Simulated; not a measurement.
# Geometry relaxation of Ti₃Al (part 1 of 2)

Ti₃Al (P6₃/mmc, 8 atoms in the cell), computed with DFT PBEsol, scalar-relativistic, plane waves, PAW, no spin polarisation.

The structure derives from an entry of the Crystallography Open Database. Figures and captions count atoms from 1; the log counts them from 0 in places.

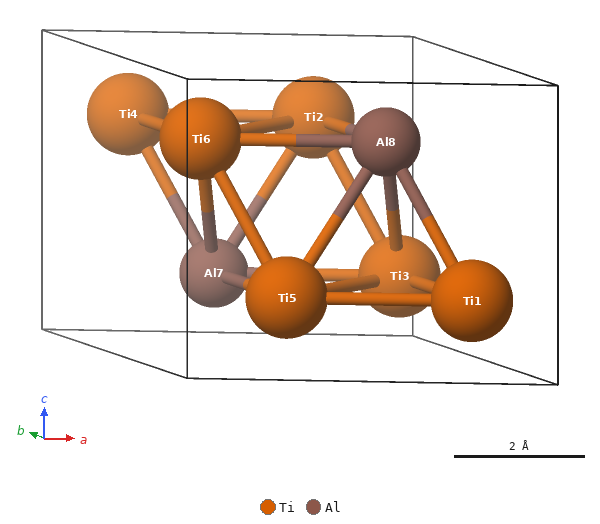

The structure as given in the input (ball-and-stick view of the cell of the calculation, seen slightly off an axis; atoms are numbered from 1 in the order of the input). An atom can appear more than once, as a periodic image. Near neighbours in the periodic cell (some may lie outside the picture): Ti has 4 Al at 2.86 to 2.88 Å and 8 Ti at 2.86 to 2.88 Å; Al has 12 Ti at 2.86 to 2.88 Å.

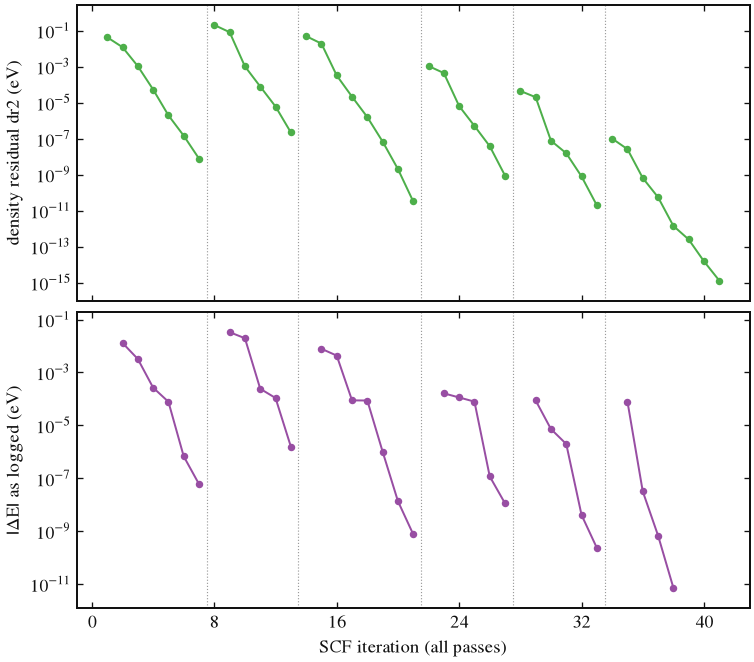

Convergence of the self-consistent field: density residual dr2 and size of the energy change against the SCF iteration. The dotted lines part the SCF passes of the relaxation: geometry steps, rejected trials and re-solves on a re-selected basis. The 6 passes take 6 to 8 iterations each, 41 in all.

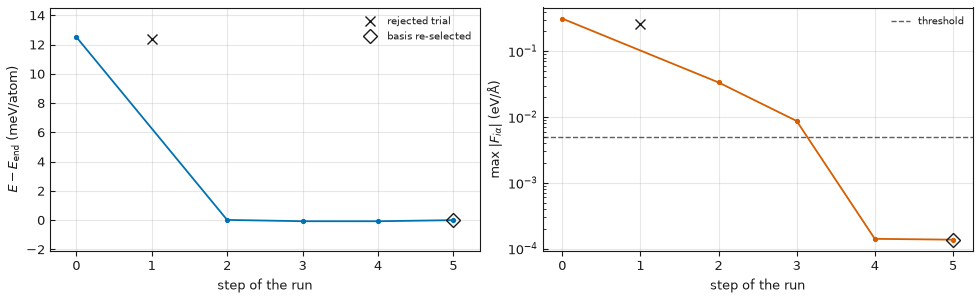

Progress of the relaxation, step by step (the first geometry is step 0 here and step 1 in the log).

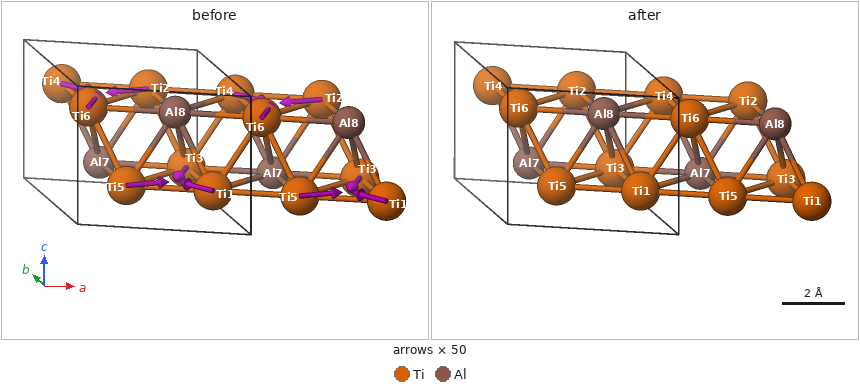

Before (left) and after (right) the relaxation, at one scale (ball-and-stick view of the cell of the calculation, repeated 2 × 1 × 1, seen slightly off an axis). The pink arrows give the displacements (without the part carried along by the change of the cell), magnified 50 times. The largest moves relative to the cell, 0.029 Å, are those of Ti1, Ti2, Ti3, Ti4, Ti5 and Ti6. Al stays in place. Cell: a = b 5.764 → 5.688 Å (−1.3 %), c 4.664 → 4.608 Å (−1.2 %). Volume −3.8 %. Among the contacts that change: Ti1–Ti3 2.881 → 2.792 Å, Ti1–Al8 2.865 → 2.812 Å, Ti1–Al7 2.882 → 2.844 Å, Ti1–Ti2 2.865 → 2.846 Å. The space group stays P6_3/mmc (No. 194). After 4 geometry steps the energy has fallen by 12.6 meV per atom. The largest force component goes from 0.31 to 0.00014 eV/Å. The pressure goes from −4.28 to 0.00 GPa. The line search rejected the trial step at point 1 (counted from 0) and went back. A last SCF at the same geometry on a re-selected plane-wave basis shifts the energy by +0.1 meV per atom. (Atoms are counted from 1 in the order of the input.)

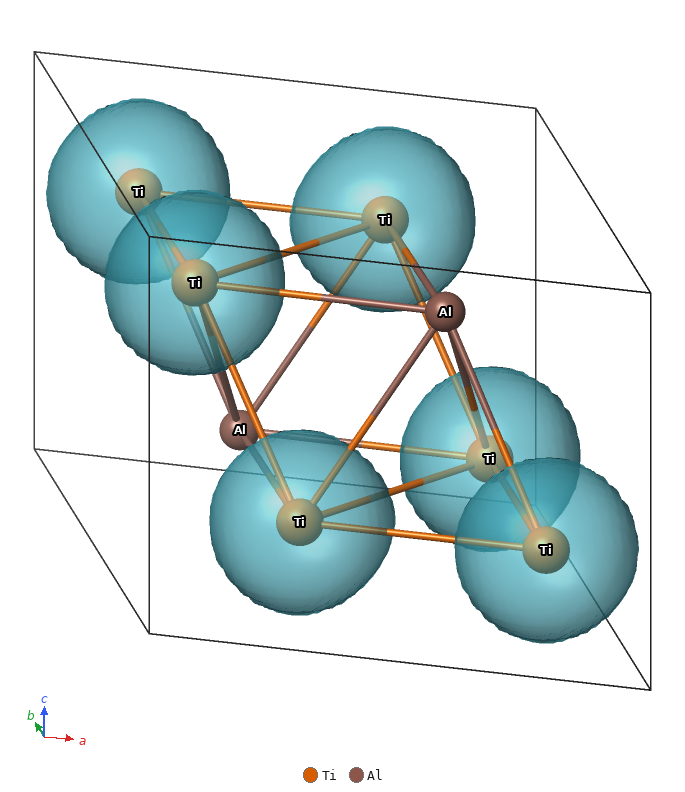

Isosurface of the valence pseudo-density at 0.4 e/Å³ (cyan), seen at an oblique angle. Sticks mark near contacts. The outline is the cell set on symmetry axes. At this value the density breaks into separate islands; it holds about 70 % of the electrons treated as valence (semicore included). It is pinched off along the Ti–Ti (2.79 Å), Ti–Al (2.81 Å), Ti–Ti (2.85 Å) and Ti–Ti (2.90 Å) contacts. On the grid the lowest density along these lines, outside the cores, is 0.23 e/Å³ (Ti–Ti, 2.79 Å), 0.21 e/Å³ (Ti–Al, 2.81 Å), 0.2 e/Å³ (Ti–Ti, 2.85 Å) and 0.2 e/Å³ (Ti–Ti, 2.90 Å). In a PAW calculation such maps are meaningful between the atoms, not at the nuclei.

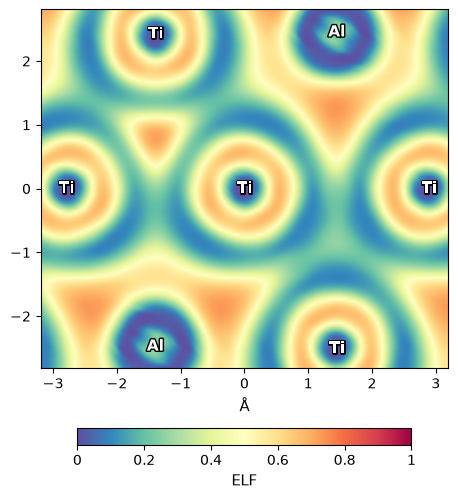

Electron localisation function on the (001) plane of the conventional cell. Atoms in the plane: Ti and Al. Ti–Ti (2.79 Å): the ELF is about 0.25 at the midpoint; no localised pair between them. Ti–Ti (2.90 Å): the ELF is about 0.25 at the midpoint; no localised pair between them. The strong features right at Ti lie inside the PAW spheres (semicore, d or f shells) and say nothing about bonding.

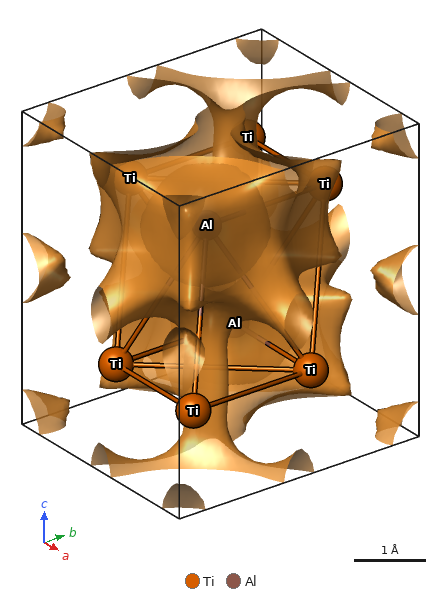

Isosurface of the electron localisation function at 0.55 (orange), seen slightly off an axis. Core shells and regions of very low density are left out. Sticks mark near contacts. The outline is the cell set on symmetry axes. Values along some short contacts: Ti–Ti (2.79 Å): the ELF is about 0.25 at the midpoint; no shared electron pair. Ti–Al (2.81 Å): the ELF is about 0.35 at the midpoint, which marks metallic bonding.

The input and output of the run follow.

Input file:
```yaml
crystal:
  lattice:
    - [5.7639998149, 0.0, 0.0]
    - [-2.8819999075, 4.9917702671, 0.0]
    - [0.0, 0.0, 4.664]
  atoms:
    - { symbol: Ti, position: [0.8333, 0.1667, 0.25] }
    - { symbol: Ti, position: [0.6666, 0.8333, 0.75] }
    - { symbol: Ti, position: [0.8333, 0.6666, 0.25] }
    - { symbol: Ti, position: [0.1667, 0.8333, 0.75] }
    - { symbol: Ti, position: [0.3334, 0.1667, 0.25] }
    - { symbol: Ti, position: [0.1667, 0.3334, 0.75] }
    - { symbol: Al, position: [0.3333333333, 0.6666666667, 0.25] }
    - { symbol: Al, position: [0.6666666667, 0.3333333333, 0.75] }
basis:
  ecutwfc: 420
kpoints:
  mp_grid: { grid: [6, 6, 8] }
hamiltonian:
  xc: pbesol
scf:
  occupations: { method: gaussian, width: 0.1 }
output:
  forces: true
  stress: true
  eigenvalues: true
  write_density: true
  write_potential: true
  elf: true
  volumetric_format: npy
relax:
  adjacent_minimum: "off"
  f_tol: 0.005
  max_steps: 80
  cell: { stress_tol: 0.05 }
```

Command:
```bash
dft run input.yaml --threads 2 --pin off --max-ram 5120MiB --backend cpu --events-out ev --progress --plain --runs-dir out
```

Log:
```
Engine: dft, x86_64-unknown-linux-gnu
Pseudopotentials: kind: paw
Pseudopotential: Ti, paw, valence charge 12, recommended cutoff 420 eV (normal), Ti.paw
Pseudopotential: Al, paw, valence charge 3, recommended cutoff 420 eV (normal), Al.paw
Functional definition: PBEsol
  exchange = pbesol_x
  correlation = pbesol_c
Crystal: 8 atoms, lattice volume = 134.195 Å³
Basis set: ecut = 420 eV, 2667 PW (Γ), exchange–correlation on 80×80×64 points (8 copies of the dense FFT grid, shifted against one another)
Bands: 47, of which v1, the nominal top of the filled ones, is band 39 counted from 1 (38 counted from 0)
Symmetry: 24 space group operations
Space group: P63/mmc (ITA 194), of the structure as read, at distance tolerance 5.1e-5 Å
k-points: 35 of 288
Non-local potential: Ti, projectors of the file, l = 0: 3, l = 1: 2, l = 2: 3, l = 3: 1
Non-local potential: Al, projectors of the file, l = 0: 2, l = 1: 2, l = 2: 1
PAW form: soft (Blöchl's): semilocal exchange-correlation on the pseudo side does not see the compensation charge
PAW frozen core: Ti, regenerated for the run's functional, and the local potential with it (the file was generated under x = pbe(κ = 0.804, μ = 0.2195149727645171), c = pbe(β = 0.06672455060314922))
PAW frozen core: Al, regenerated for the run's functional, and the local potential with it (the file was generated under x = pbe(κ = 0.804, μ = 0.2195149727645171), c = pbe(β = 0.06672455060314922))
PAW one-centre angular grid: Ti, 590 points (default); XC on 64 Gauss nodes
PAW one-centre angular grid: Al, 110 points (default); XC on 64 Gauss nodes
Initial density: superposition of atomic densities (neutral atoms: chi_scale 0, normalization atom), corrected by the library's trained network
Initial wavefunctions: pseudopotential atomic-orbital guess
Functional: x = pbesol(κ = 0.804, μ = 0.12345679012345678), c = pbesol(β = 0.046)
SCF iter   1: F=—  HF=-15894.690022 eV  |F-HF|=—  |Δ(HF+E_count)|=         —  Δρ=6.76e-3  dr2=4.28e-2  ethr=1.77e-3  ⟨swp⟩=6.6  Hψ=6667  notcnv=0
preconditioner: auto → Kerker (q_TF=auto, 2.492 Å⁻¹)  [metal: Δε(μ)=0.044 eV  Ē_g=2.961 eV  σ=0.100 eV  W_gap=0.24  n_scr=26 (ndim 8)  ℏωp=17.6 eV  f_vac=0.000  D(μ)=4.85/eV (n_scr^D=32)]
SCF iter   2: F=—  HF=-15894.677027 eV  |F-HF|=—  |Δ(HF+E_count)|=   1.30e-2  Δρ=3.28e-3  dr2=1.20e-2  ethr=5.48e-5  ⟨swp⟩=2.6  Hψ=3006  notcnv=0  defer=58
SCF iter   3: F=—  HF=-15894.673805 eV  |F-HF|=—  |Δ(HF+E_count)|=   3.22e-3  Δρ=7.14e-4  dr2=1.06e-3  ethr=1.54e-5  ⟨swp⟩=2.1  Hψ=2082  notcnv=0  defer=58
SCF iter   4: F=—  HF=-15894.673540 eV  |F-HF|=—  |Δ(HF+E_count)|=   2.66e-4  Δρ=1.78e-4  dr2=5.35e-5  ethr=1.36e-6  ⟨swp⟩=2.0  Hψ=2096  notcnv=0  defer=58
SCF iter   5: F=—  HF=-15894.673462 eV  |F-HF|=—  |Δ(HF+E_count)|=   7.77e-5  Δρ=3.78e-5  dr2=1.96e-6  ethr=6.86e-8  ⟨swp⟩=2.9  Hψ=2970  notcnv=0  defer=58
SCF iter   6: F=—  HF=-15894.673461 eV  |F-HF|=—  |Δ(HF+E_count)|=   6.73e-7  Δρ=1.07e-5  dr2=1.45e-7  ethr=2.52e-9  ⟨swp⟩=2.0  Hψ=2118  notcnv=0  defer=58
SCF iter   7: F=-15894.673461 eV  HF=-15894.673461 eV  |F-HF|=6.30e-9  |Δ(HF+E_count)|=   5.99e-8  Δρ=2.58e-6  dr2=7.68e-9  ethr=1.28e-10  ⟨swp⟩=14.1  Hψ=9216  notcnv=0
SCF 1 converged in 7 iterations: F = -15894.673461 eV  dr2 = 7.68e-9
  greatest PAW one-centre occupation: 0.999 electrons in one spin orbital (limit 2), on the Ti atom at site 4 (counted from 0), in its partial waves of l = 0
relax step   1: F+E_penalty+E_count = -15894.67346141 eV  Δ(F+E_penalty+E_count) = +0.000e0 eV  max|allowed force component| = 3.136e-1 eV/Å  Δτ_max = 0.0000 Å  P = -4.281 GPa  Ω = 134.195 Å³  (7 SCF iters, dr2 threshold 1.00e-7 eV, accepted)
Crystal: 8 atoms, lattice volume = 123.887 Å³
Basis set: ecut = 420 eV, 2415 PW (Γ), exchange–correlation on 80×80×64 points (8 copies of the dense FFT grid, shifted against one another)
Initial density: handed on by an earlier stage of this run
Initial wavefunctions: those handed on with the density
iter 1 solved again at ethr=2.58e-4 eV; its pass at ethr=3.10e-3 eV (dr2=2.01e-1 eV) is discarded
SCF iter   1: F=—  HF=-15894.727966 eV  |F-HF|=—  |Δ(HF+E_count)|=         —  Δρ=8.31e-3  dr2=2.05e-1  ethr=2.58e-4  ⟨swp⟩=1.0  Hψ=7874  notcnv=0
preconditioner: auto → Kerker (q_TF=auto, 2.526 Å⁻¹)  [metal: Δε(μ)=0.049 eV  Ē_g=3.158 eV  σ=0.100 eV  W_gap=0.26  n_scr=26 (ndim 8)  ℏωp=18.3 eV  f_vac=0.000  D(μ)=4.08/eV (n_scr^D=26)]
SCF iter   2: F=—  HF=-15894.694775 eV  |F-HF|=—  |Δ(HF+E_count)|=   3.32e-2  Δρ=4.74e-3  dr2=8.19e-2  ethr=2.58e-4  ⟨swp⟩=1.2  Hψ=1659  notcnv=0
SCF iter   3: F=—  HF=-15894.675163 eV  |F-HF|=—  |Δ(HF+E_count)|=   1.96e-2  Δρ=6.27e-4  dr2=1.03e-3  ethr=1.05e-4  ⟨swp⟩=2.0  Hψ=2289  notcnv=0
SCF iter   4: F=—  HF=-15894.674922 eV  |F-HF|=—  |Δ(HF+E_count)|=   2.41e-4  Δρ=2.27e-4  dr2=7.82e-5  ethr=1.31e-6  ⟨swp⟩=2.0  Hψ=2139  notcnv=0
SCF iter   5: F=—  HF=-15894.674813 eV  |F-HF|=—  |Δ(HF+E_count)|=   1.08e-4  Δρ=5.80e-5  dr2=6.07e-6  ethr=1.00e-7  ⟨swp⟩=2.0  Hψ=2098  notcnv=0
SCF iter   6: F=-15894.674812 eV  HF=-15894.674812 eV  |F-HF|=1.59e-7  |Δ(HF+E_count)|=   1.58e-6  Δρ=1.25e-5  dr2=2.21e-7  ethr=1.03e-9  ⟨swp⟩=11.1  Hψ=11170  notcnv=0
SCF 2 converged in 6 iterations: F = -15894.674812 eV  dr2 = 2.21e-7
  Residual-converged pass: ⟨swp⟩=1.1  Hψ=1787  notcnv=0  max |occ|·‖R‖ = 6.8e-9 eV (tolerance 1.0e-8 eV)  dr2=2.21e-7  dr2_onsite=5.57e-8  max |Δocc| = 2.2e-10
  greatest PAW one-centre occupation: 0.999 electrons in one spin orbital (limit 2), on the Ti atom at site 5 (counted from 0), in its partial waves of l = 0
relax step   2: F+E_penalty+E_count = -15894.67481176 eV  Δ(F+E_penalty+E_count) = -1.350e-3 eV  max|allowed force component| = 2.626e-1 eV/Å  Δτ_max = 0.0488 Å  P = +5.468 GPa  Ω = 123.887 Å³  energy of the carried Pulay correction = +1.480e-3 eV  (6 SCF iters, dr2 threshold 8.00e-7 eV, rejected (line search))
Crystal: 8 atoms, lattice volume = 129.464 Å³
Basis set: ecut = 420 eV, 2559 PW (Γ), exchange–correlation on 80×80×64 points (8 copies of the dense FFT grid, shifted against one another)
iter 1 solved again at ethr=6.32e-5 eV; its pass at ethr=3.10e-3 eV (dr2=4.93e-2 eV) is discarded
SCF iter   1: F=—  HF=-15894.785838 eV  |F-HF|=—  |Δ(HF+E_count)|=         —  Δρ=3.93e-3  dr2=4.94e-2  ethr=6.32e-5  ⟨swp⟩=1.1  Hψ=8389  notcnv=0
preconditioner: auto → Kerker (q_TF=auto, 2.507 Å⁻¹)  [metal: Δε(μ)=0.057 eV  Ē_g=3.002 eV  σ=0.100 eV  W_gap=0.31  n_scr=26 (ndim 8)  ℏωp=17.9 eV  f_vac=0.000  D(μ)=4.56/eV (n_scr^D=26)]
SCF iter   2: F=—  HF=-15894.778026 eV  |F-HF|=—  |Δ(HF+E_count)|=   7.81e-3  Δρ=2.22e-3  dr2=1.90e-2  ethr=6.32e-5  ⟨swp⟩=1.2  Hψ=1668  notcnv=0
SCF iter   3: F=—  HF=-15894.773702 eV  |F-HF|=—  |Δ(HF+E_count)|=   4.32e-3  Δρ=3.33e-4  dr2=3.21e-4  ethr=2.43e-5  ⟨swp⟩=2.0  Hψ=2117  notcnv=0
SCF iter   4: F=—  HF=-15894.773614 eV  |F-HF|=—  |Δ(HF+E_count)|=   8.78e-5  Δρ=1.15e-4  dr2=2.13e-5  ethr=4.11e-7  ⟨swp⟩=2.0  Hψ=2163  notcnv=0
SCF iter   5: F=—  HF=-15894.773527 eV  |F-HF|=—  |Δ(HF+E_count)|=   8.68e-5  Δρ=3.09e-5  dr2=1.56e-6  ethr=2.73e-8  ⟨swp⟩=2.0  Hψ=2122  notcnv=0
SCF iter   6: F=—  HF=-15894.773526 eV  |F-HF|=—  |Δ(HF+E_count)|=   1.01e-6  Δρ=7.10e-6  dr2=6.80e-8  ethr=1.99e-9  ⟨swp⟩=2.0  Hψ=2133  notcnv=0
SCF iter   7: F=—  HF=-15894.773526 eV  |F-HF|=—  |Δ(HF+E_count)|=   1.36e-8  Δρ=1.50e-6  dr2=2.03e-9  ethr=8.72e-11  ⟨swp⟩=2.5  Hψ=2674  notcnv=0
SCF iter   8: F=-15894.773526 eV  HF=-15894.773526 eV  |F-HF|=1.64e-11  |Δ(HF+E_count)|=  7.59e-10  Δρ=2.51e-7  dr2=3.21e-11  ethr=1.00e-12  ⟨swp⟩=4.5  Hψ=8621  notcnv=0
SCF 3 converged in 8 iterations: F = -15894.773526 eV  dr2 = 3.21e-11
relax step   3: F+E_penalty+E_count = -15894.77352591 eV  Δ(F+E_penalty+E_count) = -1.001e-1 eV  max|allowed force component| = 3.356e-2 eV/Å  Δτ_max = 0.0271 Å  P = -0.343 GPa  Ω = 129.464 Å³  energy of the carried Pulay correction = +6.650e-4 eV  (8 SCF iters, accepted)
Crystal: 8 atoms, lattice volume = 129.087 Å³
iter 1 solved again at ethr=1.34e-6 eV; its pass at ethr=3.10e-3 eV (dr2=1.05e-3 eV) is discarded
```

Time and hardware: a run of the PBEsol cell relaxation behind this (8 atoms in its input) took 40 s (wall time) on 2 threads of Intel Xeon Platinum 8259CL (Skylake/Cascade Lake), with a peak memory of 0.61 GiB. The host was shared, and the program was a development build.
